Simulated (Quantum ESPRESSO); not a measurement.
Relaxation of cell and atoms, with input and output: TiCo (part 3 of 3)

TiCo (Pm-3m, 2 atoms in the cell); Kohn-Sham DFT of a periodic cell, PBEsol, GBRV 1.5 PBEsol, spin-polarised (Quantum ESPRESSO 7.5); cutoff 761.92 eV, 9×9×9 k-mesh, fermi-dirac of 0.05 eV, collinear spins. The structure derives from a Materials Project entry.

Geometry of the input (Å; fractional positions):
```
2.9861  0.0000  0.0000
0.0000  2.9861  0.0000
0.0000  0.0000  2.9861
Co 0.5000  0.5000  0.5000
Ti 0.0000  0.0000  0.0000
```

**What the program printed, continued**
```
   -77.0394 -40.5360 -40.4780 -40.4780 -39.3450 -15.9615 -15.5804 -15.5804
    12.8072  13.8058  15.0658  15.9767  15.9767  16.5126  16.6231  17.9573
    18.1379  18.1379  19.8094  21.5811  32.1851  32.9403  32.9403  34.6305
    35.2629

          k = 0.0000 0.1130 0.1130 (  1223 PWs)   bands (ev):

   -77.0409 -40.4899 -40.4840 -40.4801 -39.3964 -15.6493 -15.6413 -15.5988
     9.9901  13.7421  13.7671  15.9189  15.9955  16.2088  18.2438  18.4170
    19.6657  19.6878  20.3513  25.8263  26.4664  27.8007  33.5547  34.6252
    37.5170

          k = 0.0000 0.1130 0.2260 (  1224 PWs)   bands (ev):

   -77.0403 -40.5042 -40.4841 -40.4793 -39.3779 -15.7544 -15.6362 -15.5910
    10.6973  14.0081  14.1046  15.8212  15.9257  16.3148  17.9456  18.4845
    18.9666  19.1115  20.2418  23.9971  27.5486  29.1533  33.2793  35.4661
    36.3981

          k = 0.0000 0.1130 0.3389 (  1207 PWs)   bands (ev):

   -77.0396 -40.5215 -40.4826 -40.4783 -39.3572 -15.8760 -15.6264 -15.5821
    11.7465  14.1816  14.5800  15.7914  15.8612  16.3171  17.4618  18.1192
    18.6735  18.6885  20.0438  22.3334  29.0943  30.9979  32.8118  34.9399
    36.1689

          k = 0.0000 0.1130 0.4519 (  1202 PWs)   bands (ev):

   -77.0392 -40.5327 -40.4816 -40.4777 -39.3439 -15.9544 -15.6199 -15.5763
    12.9073  13.8726  15.0612  15.7968  15.8298  16.2217  17.0484  17.7001
    18.4985  18.5019  19.8848  21.5934  30.4627  32.4373  33.0825  33.7003
    35.4737

          k = 0.0000 0.2260 0.2260 (  1207 PWs)   bands (ev):

   -77.0397 -40.5055 -40.4922 -40.4785 -39.3650 -15.7512 -15.7328 -15.5824
    11.3213  14.1247  14.4930  15.6005  15.8064  16.2683  18.0815  18.3689
    18.4680  18.9437  20.2924  24.0598  26.3251  30.1848  32.9345  34.8821
    36.8220

          k = 0.0000 0.2260 0.3389 (  1204 PWs)   bands (ev):

   -77.0390 -40.5158 -40.4925 -40.4776 -39.3504 -15.8606 -15.7277 -15.5726
    12.1947  14.1249  14.9751  15.4761  15.7816  16.0148  17.8727  17.9596
    18.6594  19.0033  20.1998  22.6172  27.1260  31.6892  31.7443  34.0014
    35.9134

          k = 0.0000 0.2260 0.4519 (  1211 PWs)   bands (ev):

   -77.0386 -40.5244 -40.4908 -40.4770 -39.3410 -15.9363 -15.7191 -15.5661
    13.0482  13.8476  15.3228  15.4941  15.7286  15.9351  17.5414  17.7778
    18.8082  19.1662  20.0499  21.5724  28.3655  30.3202  33.3807  33.4910
    35.4179

          k = 0.0000 0.3389 0.3389 (  1206 PWs)   bands (ev):

   -77.0384 -40.5115 -40.5015 -40.4767 -39.3427 -15.8491 -15.8351 -15.5616
    12.6876  13.8958  15.2406  15.5987  15.6196  16.0007  17.8969  18.3534
    18.5037  19.4233  20.2662  22.1999  26.3905  29.9665  32.6760  33.7664
    34.8746

          k = 0.0000 0.3389 0.4519 (  1208 PWs)   bands (ev):

   -77.0379 -40.5149 -40.5012 -40.4761 -39.3377 -15.9157 -15.8303 -15.5545
    13.0037  13.6720  15.1733  15.3108  16.0185  16.6287  17.6271  18.4019
    18.7487  19.7731  20.2013  21.3402  26.9145  28.4288  33.4965  33.6227
    34.3472

          k = 0.0000 0.4519 0.4519 (  1212 PWs)   bands (ev):

   -77.0375 -40.5092 -40.5076 -40.4755 -39.3355 -15.9032 -15.9010 -15.5469
    12.8916  13.5500  15.0092  15.0560  16.8435  17.2488  18.0105  18.2513
    18.7621  20.1490  20.2665  20.8826  26.4045  27.2051  33.4913  33.6222
    33.7363

          k = 0.1130 0.1130 0.1130 (  1222 PWs)   bands (ev):

   -77.0407 -40.4915 -40.4837 -40.4837 -39.3897 -15.6488 -15.6383 -15.6383
    10.2326  13.8698  13.8698  15.8850  15.8850  16.2765  18.3216  18.3216
    19.1740  19.9798  19.9798  26.3851  26.3851  27.0797  34.5450  34.5450
    37.4516

          k = 0.1130 0.1130 0.2260 (  1222 PWs)   bands (ev):

   -77.0401 -40.5034 -40.4845 -40.4828 -39.3731 -15.7499 -15.6346 -15.6305
    10.9200  14.1595  14.1617  15.7515  15.7989  16.2742  18.0498  18.4423
    18.7728  19.2213  20.0328  24.4044  27.6832  27.9814  34.1945  35.7826
    36.6850

          k = 0.1130 0.1130 0.3389 (  1212 PWs)   bands (ev):

   -77.0394 -40.5193 -40.4828 -40.4818 -39.3544 -15.8702 -15.6233 -15.6217
    11.9299  14.3171  14.5861  15.6851  15.7270  16.1498  17.6622  18.1774
    18.5356  18.9008  19.9796  22.6245  29.1697  29.3610  33.5020  34.8466
    36.4212

          k = 0.1130 0.1130 0.4519 (  1207 PWs)   bands (ev):

   -77.0390 -40.5297 -40.4815 -40.4812 -39.3424 -15.9477 -15.6159 -15.6159
    13.0258  13.9797  15.0062  15.5390  15.8646  16.0449  17.3321  17.7546
    18.1530  19.1625  19.9229  21.6702  30.3161  30.8922  32.8709  32.9110
    36.1262

          k = 0.1130 0.2260 0.2260 (  1216 PWs)   bands (ev):

   -77.0395 -40.5043 -40.4918 -40.4825 -39.3611 -15.7459 -15.7295 -15.6233
    11.5381  14.2854  14.5407  15.5489  15.6641  16.0403  18.1795  18.4467
    18.6053  19.0214  19.9036  24.6195  26.3973  28.6514  33.7330  35.7687
    35.8304

          k = 0.1130 0.2260 0.3389 (  1213 PWs)   bands (ev):

   -77.0388 -40.5140 -40.4921 -40.4813 -39.3474 -15.8554 -15.7237 -15.6127
    12.3960  14.3058  14.9365  15.4136  15.6221  15.7951  18.0483  18.1076
    18.5573  19.2427  19.9346  23.0921  27.2065  29.7448  32.0922  34.4918
    35.9281

          k = 0.1130 0.2260 0.4519 (  1203 PWs)   bands (ev):

   -77.0384 -40.5222 -40.4905 -40.4805 -39.3386 -15.9306 -15.7152 -15.6058
    13.2149  14.0212  15.1485  15.3523  15.6535  15.9077  17.6255  17.9514
    18.3291  19.8375  20.0164  21.8258  28.4178  30.4011  30.9618  33.1570
    35.8713

          k = 0.1130 0.3389 0.3389 (  1211 PWs)   bands (ev):

   -77.0382 -40.5101 -40.5011 -40.4803 -39.3394 -15.8440 -15.8316 -15.6016
    12.9001  14.0722  15.1954  15.4508  15.5587  15.7867  17.9287  18.3910
    18.5219  19.7525  19.9896  22.8298  26.3692  30.0480  30.5493  34.1236
    35.3965

          k = 0.1130 0.3389 0.4519 (  1205 PWs)   bands (ev):

   -77.0377 -40.5137 -40.5008 -40.4796 -39.3342 -15.9112 -15.8265 -15.5943
    13.1974  13.8566  15.1218  15.2159  15.9149  16.4157  17.6146  18.2930
    18.5922  20.1275  20.4241  21.8230  26.8923  28.4966  31.2891  33.2404
    34.7111

          k = 0.1130 0.4519 0.4519 (  1211 PWs)   bands (ev):

   -77.0373 -40.5085 -40.5072 -40.4790 -39.3313 -15.8994 -15.8974 -15.5867
    13.0877  13.7349  14.9774  15.0156  16.7394  17.0039  17.7545  17.8368
    18.8811  20.4397  20.8242  21.4180  26.3236  27.1942  31.9281  33.0318
    33.5131

          k = 0.2260 0.2260 0.2260 (  1208 PWs)   bands (ev):

   -77.0389 -40.5029 -40.4909 -40.4909 -39.3511 -15.7370 -15.7211 -15.7211
    12.1326  14.6662  14.6662  15.4209  15.4209  15.5596  18.3708  18.3708
    19.1265  19.1994  19.1994  25.8434  25.8434  27.2634  33.9647  33.9647
    36.2305

          k = 0.2260 0.2260 0.3389 (  1205 PWs)   bands (ev):

   -77.0382 -40.5096 -40.4920 -40.4898 -39.3398 -15.8421 -15.7154 -15.7116
    12.9208  14.7225  14.8225  15.2728  15.3358  15.4456  18.1948  18.2130
    18.6755  19.6117  19.7839  23.9615  27.2593  27.7395  32.2031  32.6381
    35.3907

          k = 0.2260 0.2260 0.4519 (  1209 PWs)   bands (ev):

   -77.0378 -40.5168 -40.4899 -40.4891 -39.3324 -15.9162 -15.7054 -15.7053
    13.5802  14.3244  14.9515  15.1539  15.4643  15.8074  17.6510  18.0391
    18.4671  19.9665  20.7090  22.3765  28.5904  28.6099  30.7038  30.8968
    35.3950

          k = 0.2260 0.3389 0.3389 (  1210 PWs)   bands (ev):

   -77.0376 -40.5064 -40.5001 -40.4894 -39.3311 -15.8309 -15.8228 -15.7018
    13.4827  14.4874  15.0899  15.1457  15.3306  15.4339  17.9642  18.0967
    18.9889  19.7288  20.4887  24.1002  26.2874  28.1237  30.3865  32.5329
    33.5370

          k = 0.2260 0.3389 0.4519 (  1205 PWs)   bands (ev):

   -77.0371 -40.5107 -40.4997 -40.4884 -39.3254 -15.8998 -15.8170 -15.6941
    13.7210  14.2872  15.0118  15.0520  15.5811  15.9772  17.5661  17.8955
    19.0342  20.1218  21.4505  22.8456  26.8440  28.5457  29.1733  31.2961
    33.4701

          k = 0.2260 0.4519 0.4519 (  1207 PWs)   bands (ev):

   -77.0367 -40.5070 -40.5061 -40.4877 -39.3207 -15.8896 -15.8884 -15.6867
    13.6351  14.1909  14.9097  14.9384  16.2907  16.3023  17.4214  17.6127
    19.3008  20.5307  22.1037  22.7464  26.0815  27.1500  29.8218  31.6432
    31.9505

          k = 0.3389 0.3389 0.3389 (  1223 PWs)   bands (ev):

   -77.0369 -40.5031 -40.4989 -40.4989 -39.3215 -15.8174 -15.8127 -15.8127
    14.1760  14.6454  14.9924  14.9924  15.2429  15.2429  17.8184  17.8184
    19.6608  19.6608  21.3785  25.5930  25.5930  26.6679  30.7303  30.7303
    31.4784

          k = 0.3389 0.3389 0.4519 (  1204 PWs)   bands (ev):

   -77.0365 -40.5073 -40.4988 -40.4981 -39.3153 -15.8868 -15.8061 -15.8060
    14.2751  14.5884  14.9704  15.0628  15.2428  15.6499  17.4533  17.6802
    19.6587  20.2327  22.4732  23.9278  26.5936  27.2123  28.9329  29.7467
    31.6339

          k = 0.3389 0.4519 0.4519 (  1206 PWs)   bands (ev):

   -77.0361 -40.5053 -40.5049 -40.4976 -39.3087 -15.8785 -15.8780 -15.7989
    14.3693  14.6508  14.8743  14.9624  15.6042  15.6949  17.3059  17.4863
    19.9799  20.5821  23.4701  24.3431  25.6787  26.8807  28.3410  29.9328
    30.1856

          k = 0.4519 0.4519 0.4519 (  1199 PWs)   bands (ev):

   -77.0356 -40.5042 -40.5041 -40.5041 -39.3007 -15.8713 -15.8713 -15.8712
    14.7557  14.9473  14.9473  15.2232  15.2308  15.2308  17.2806  17.2806
    20.6109  20.6109  24.6949  25.2860  25.9825  25.9825  28.2100  28.2100
    28.8747

     the Fermi energy is    17.4493 ev

!    total energy              =    -417.47756966 Ry
     estimated scf accuracy    <          3.6E-12 Ry
     smearing contrib. (-TS)   =      -0.00124698 Ry
     internal energy E=F+TS    =    -417.47632268 Ry

     The total energy is F=E-TS. E is the sum of the following terms:
     one-electron contribution =    -205.30106722 Ry
     hartree contribution      =     118.43493276 Ry
     xc contribution           =     -50.26956097 Ry
     ewald contribution        =    -280.34062725 Ry

     total magnetization       =     0.58 Bohr mag/cell
     absolute magnetization    =     0.75 Bohr mag/cell

     convergence has been achieved in  33 iterations

     negative rho (up, down):  2.300E-04 2.258E-04

     Forces acting on atoms (cartesian axes, Ry/au):

     atom    1 type  1   force =     0.00000000    0.00000000    0.00000000
     atom    2 type  2   force =     0.00000000    0.00000000    0.00000000

     Total force =     0.000000     Total SCF correction =     0.000000

     Computing stress (Cartesian axis) and pressure

     negative rho (up, down):  2.300E-04 2.258E-04
          total   stress  (Ry/bohr**3)                   (kbar)     P=       -0.32
  -0.00000216   0.00000000   0.00000000           -0.32        0.00        0.00
   0.00000000  -0.00000216   0.00000000            0.00       -0.32        0.00
   0.00000000   0.00000000  -0.00000216            0.00        0.00       -0.32

=------------------------------------------------------------------------------=
   JOB DONE.
=------------------------------------------------------------------------------=
```

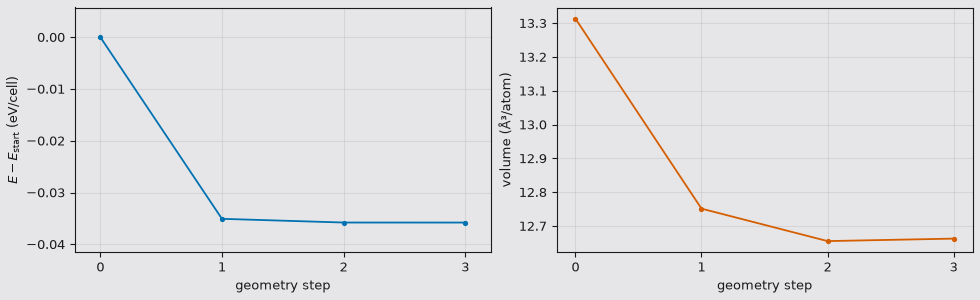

Figure 1. Progress of the relaxation, step by step (steps are counted from 0).

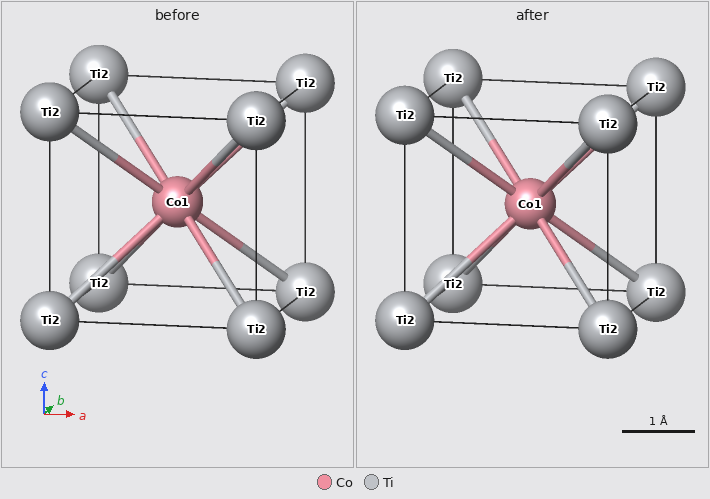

Figure 2. Before (left) and after (right) the relaxation, at one scale (ball-and-stick view of the cell of the calculation, seen slightly off an axis). Over 3 geometry steps the energy falls by 35.8 meV per cell of the calculation. All forces vanish by symmetry, so only the cell relaxes. The atoms keep their places relative to the cell (all moves are under 0.005 Å). The volume changes by −4.9 %, with a = b = c 2.986 → 2.937 Å (−1.7 %). Distances before and after: Co1–Ti2 2.586 → 2.543 Å. The space group stays Pm-3m (No. 221). (Atoms are counted from 1 in the order of the input.)

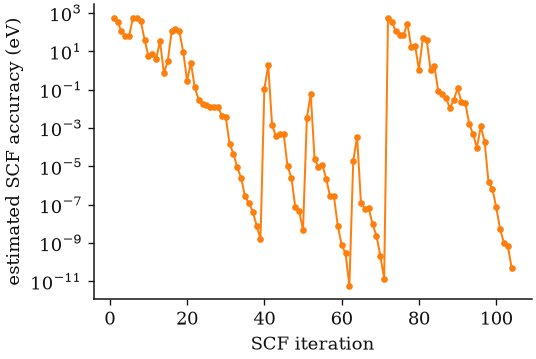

Figure 3. Convergence of the self-consistent field: estimated SCF accuracy against the iteration. The field takes 104 iterations in all.

Timing: the PBEsol cell relaxation behind this (2 atoms in its input) took 3.2 min of wall time on 2 MPI ranks of Arm Neoverse V1. Command: `OMP_NUM_THREADS=1 mpirun -n 2 pw.x -nk 2 -in pw.in > pw.out`. The host was shared with other jobs.
